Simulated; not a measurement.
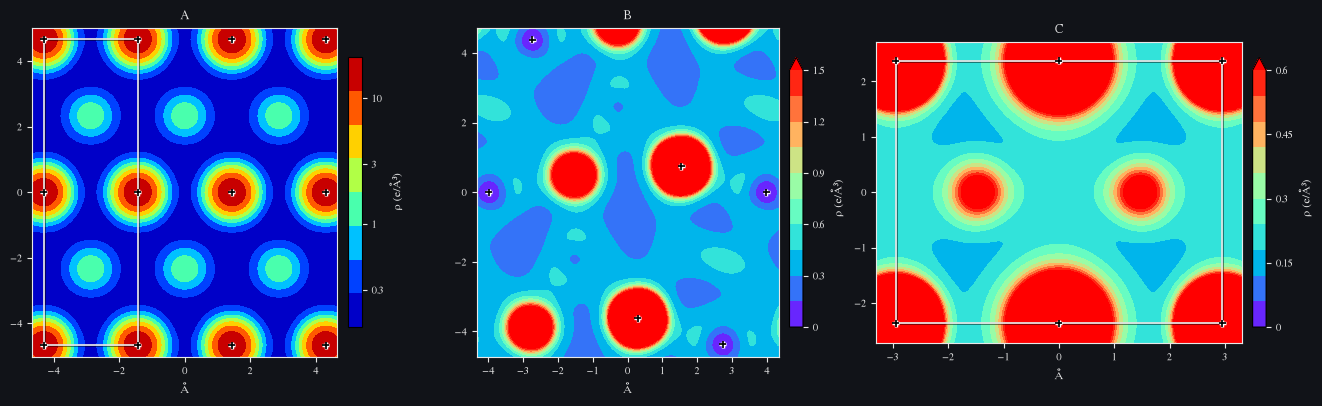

The valence pseudo-density of 3 systems, each on a plane through atoms (crosses mark nuclei in the plane).

Computed with DFT PBEsol, scalar-relativistic, plane waves, PAW.

System 1: Ag, the (100) plane of the conventional cell. Space group P6₃/mmc.

```
Ag
1.0
     2.87095    0.00000    0.00000
    -1.43548    2.48632    0.00000
     0.00000    0.00000    9.33806
Ag
4
Direct
  0.33333 0.66667 0.25000
  0.66667 0.33333 0.75000
  0.00000 0.00000 0.00000
  0.00000 0.00000 0.50000
```

System 2: Si₂W, the (111) plane of the conventional cell. Space group C222; a structure from a database of computed crystals, not necessarily the ambient phase; changed on purpose from its base cell (strain -0.0250 x Voigt [1, 0, 0, 0, 0, 0], atoms carried along); computed pressure about 6 GPa in this cell.

```
Si W
1.0
     4.46168    0.00000    0.00000
     0.00000    7.92601    0.00000
     0.00000    0.00000    6.60331
Si W
12 6
Cartesian
  2.2308 2.6646 3.3017
  0.0000 6.6276 3.3017
  3.3272 3.3138 5.5027
  1.0964 7.2768 5.5027
  1.1345 3.3138 1.1006
  3.3653 7.2768 1.1006
  0.0000 1.2984 3.3017
  2.2308 5.2614 3.3017
  3.3653 0.6492 5.5027
  1.1345 4.6122 5.5027
  1.0964 0.6492 1.1006
  3.3272 4.6122 1.1006
  3.3463 1.9815 1.1006
  1.1154 5.9445 1.1006
  1.1154 1.9815 5.5027
  3.3463 5.9445 5.5027
  2.2308 0.0000 3.3017
  0.0000 3.9630 3.3017
```

System 3: Ti₃Sn, the (010) plane of the conventional cell. Space group P6₃/mmc; a structure from a database of computed crystals, not necessarily the ambient phase; changed on purpose from its base cell (volume × 1.03, shape and atoms relaxed); computed pressure about −3 GPa in this cell; computed without spin polarisation.

```
Ti Sn
1.0
     5.90007    0.00000    0.00000
    -2.95004    5.10961    0.00000
     0.00000    0.00000    4.74219
Ti Sn
6 2
Direct
  0.16386 0.32772 0.75000
  0.67228 0.83614 0.75000
  0.16386 0.83614 0.75000
  0.83614 0.67228 0.25000
  0.32772 0.16386 0.25000
  0.83614 0.16386 0.25000
  0.66667 0.33333 0.75000
  0.33333 0.66667 0.25000
```

> Match each panel to its system.

Panel A is system 1, Ag: the plane holds Ag. Ag–Ag (2.87 Å): ρ is about 0.22 e/Å³ halfway. Panel B is system 2, Si₂W: the plane holds Si and W. Si–W (2.56 Å): the density is about 0.46 e/Å³ at the midpoint. Panel C is system 3, Ti₃Sn: the plane holds Ti and Sn. Ti–Sn (2.95 Å): ρ is about 0.22 e/Å³ halfway.

Wall times: PBEsol fixed-volume relaxation (8 atoms), 18 s on 2 threads of Intel Xeon Platinum 8559C (Emerald Rapids); PBEsol single point (2 runs, 4 to 9 atoms), 33 to 50 s each on 1 to 2 threads of Intel Xeon Platinum 8175M (Skylake/Cascade Lake). Launch command of the longest: `dft run input.yaml --threads 2 --pin off --max-ram 5120MiB --backend cpu --events-out ev --progress --plain --runs-dir out`. Each time covers all that its run computed. The hosts were shared, and the program was a development build.
